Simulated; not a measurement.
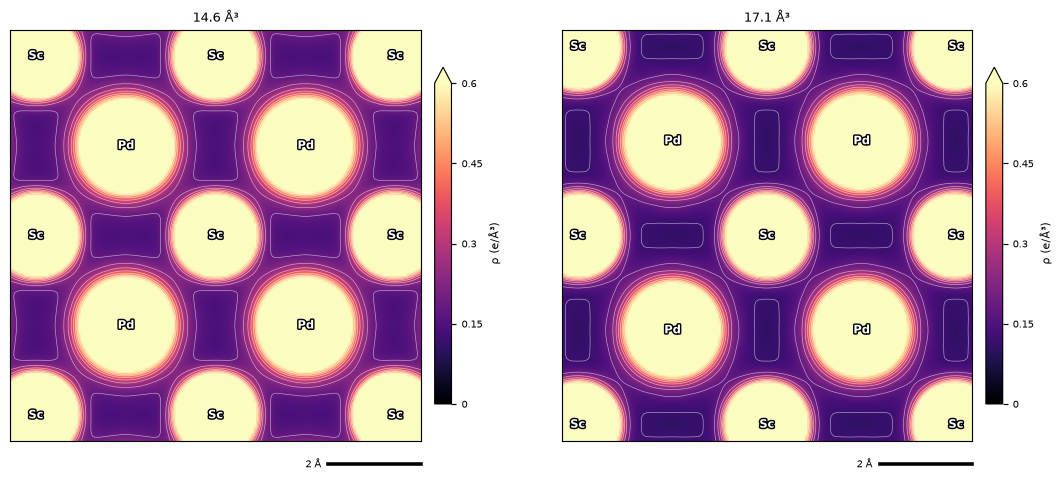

ScPd3. The valence pseudo-density of cells scaled evenly to different volumes (given per atom above each panel), on the (001) plane of each (indices in the axes of the cell below), at one length scale and on one colour scale.

Computed without spin polarisation.

Theory: DFT PBE, scalar-relativistic, plane waves, PAW.

Core electrons are frozen (PAW), and the valence fields are smoothed inside the atomic spheres.

The largest cell:

```
Sc Pd
1.0
     4.08624    0.00000    0.00000
     0.00000    4.08624    0.00000
     0.00000    0.00000    4.08624
Sc Pd
1 3
Direct
  0.00000 0.00000 0.00000
  0.00000 0.50000 0.50000
  0.50000 0.00000 0.50000
  0.50000 0.50000 0.00000
```

| volume (Å³/atom) | Sc–Pd contact in the plane (Å) | ρ at its midpoint (e/Å³) | pressure (GPa) | 
| --- | --- | --- | --- |
| 14.64 | 2.746 | 0.251 | 17.2 | 
| 16.09 | 2.834 | ? | ? | 
| 17.06 | 2.889 | 0.198 | −7.3 | 

Q: Estimate the missing row, and compare with the calculation.

A: Over the known rows ln ρ falls by 1.66 per Å of Sc–Pd distance (the line through the two), which gives 0.217 e/Å³ at 2.834 Å; the calculation gives 0.217 e/Å³. For the pressure, a straight line in volume between the neighbouring rows gives 2.5 GPa; the calculation gives 0.0, lower because pressure rises ever faster on compression.

Wall times with 4 atoms in the input: PBE single point (2 runs), 13 to 15 s each; PBE cell relaxation, 68 s. They ran on one thread (processor not recorded). Launch command: `dft run input.yaml --threads 1 --pin off --max-ram 2560MiB --backend cpu --events-out ev --progress --plain --runs-dir out`. The times give a sense of scale, and aren't a controlled comparison. The program was a development build.
